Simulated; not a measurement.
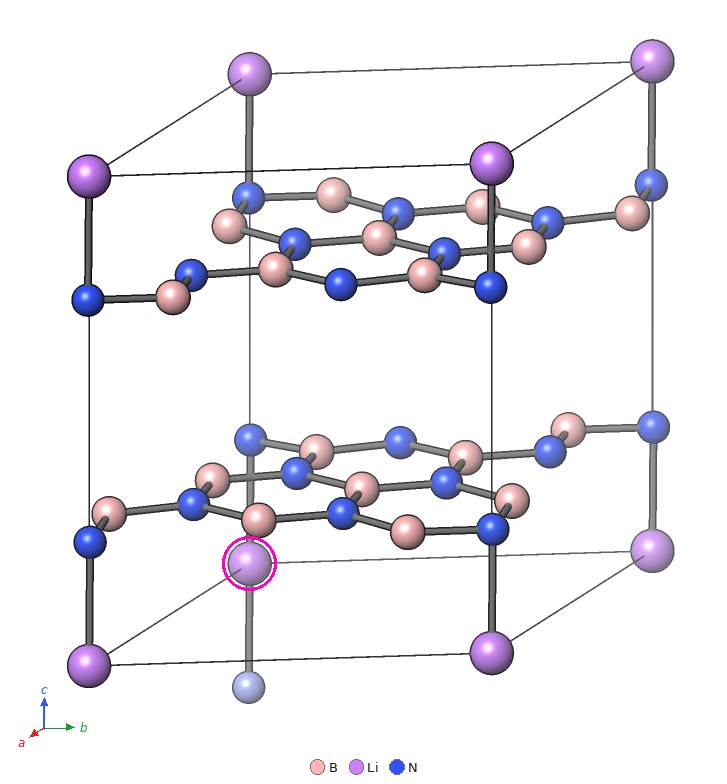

Drawn in the ball-and-stick manner and seen slightly off an axis. Atoms at the boundary of the simulation cell (the box) are drawn once for each face, edge or corner they touch. The neighbours of the ringed atom that lie outside the box are added in fainter colours.

Cell dimensions are a = 6.647 Å, b = 6.647 Å, c = 8.343 Å, α = 90.00°, β = 90.00°, γ = 120.00°.

The composition is LiB14N14.

### What are the neighbours of B?

Each B has three N in a trigonal planar arrangement at about 1.4 Å.

### What is the environment of the ringed atom?

It is the only lithium atom in the cell, bonded to two N in a linear arrangement at about 2.1 Å.

### In how many dimensions do the bonds extend?

The contacts within bonding distance build LiB14N14 layers parallel to (001).

Source of the structure: a structure listed in the Materials Project, repeated into a supercell with a point defect put in. Later steps of the study changed the cell or its atoms. The atoms were relaxed in a fixed cell with DFT PBE, scalar-relativistic, plane waves, PAW.

A run of the PBE relaxation behind this (29 atoms in its input) took 2.1 min on 4 threads of AMD EPYC 9R14 (Zen 4), with a peak memory of 1.2 GiB. The command was `dft run input.yaml --threads 4 --pin off --max-ram 8192MiB --backend cpu --events-out ev --progress --plain --runs-dir out`. The host was shared, so the time is rough. The program was a development build.
